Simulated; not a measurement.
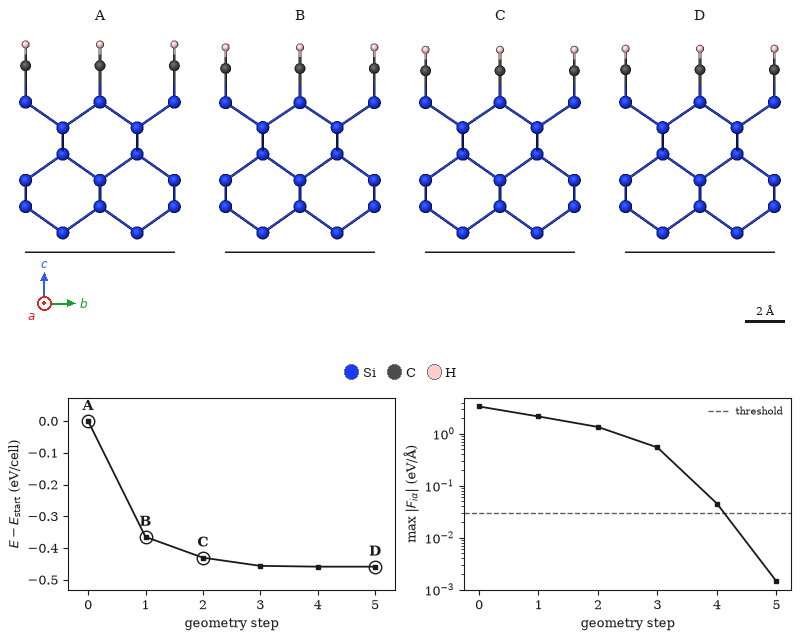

Frames of a constrained relaxation of a slab of composition Si6HC (cut from the Fd-3m phase), marked on the history of the run. A ball-and-stick model of the 2 × 2 repeat of the cell, outlined in the plane, without the vacuum, seen along the a axis.

Case: CH put at a top Si site. The slab is the (1 0 0) face of Si with CH on it. 3 atoms are held fixed.

These are results of DFT PBEsol, scalar-relativistic, plane waves, PAW, not measurements. Settings: plane-wave cutoff 420 eV; k-point mesh 8 × 8 × 1; occupations gaussian; smearing width 0.05 eV; collinear spin; dipole correction; atoms relaxed in a fixed cell; force threshold 0.03 eV/Å; at most 70 steps.

**Describe the path.**

After 5 geometry steps the energy has fallen by 0.459 eV per cell of the calculation. Largest force component left free by the constraints: 3.4 eV/Å at the start, 0.0015 eV/Å at the end. The H atom moves most: 0.22 Å along the normal (−c). By element the largest moves are H 0.22 Å, C 0.21 Å, Si 0.01 Å. The cell stays as it was. Among the contacts that change: C–Si 1.880 → 1.682 Å, C–H 1.100 → 1.084 Å, Si–Si 2.337 → 2.325 Å. From step 0 to 1: the H atom moves most (0.15 Å), energy −0.365 eV per cell of the calculation. From step 1 to 2: the H atom moves most (0.13 Å), energy −65.4 meV per cell of the calculation. From step 2 to 5: C and H atoms move most (0.05 Å), energy −28.4 meV per cell of the calculation.

Limits of the set-up: the periodic images lie only 3.8 Å apart, so the values are limited by the cell's size.

Time and hardware: the PBEsol relaxation behind this (8 atoms in its input) took 5.6 min of wall time on one thread of Arm Neoverse V2, with a peak memory of 0.8 GiB. Command: `dft run input.yaml --threads 1 --pin off --max-ram 2560MiB --backend cpu --events-out ev --progress --plain --runs-dir out`. The host was shared, and the program was a development build.
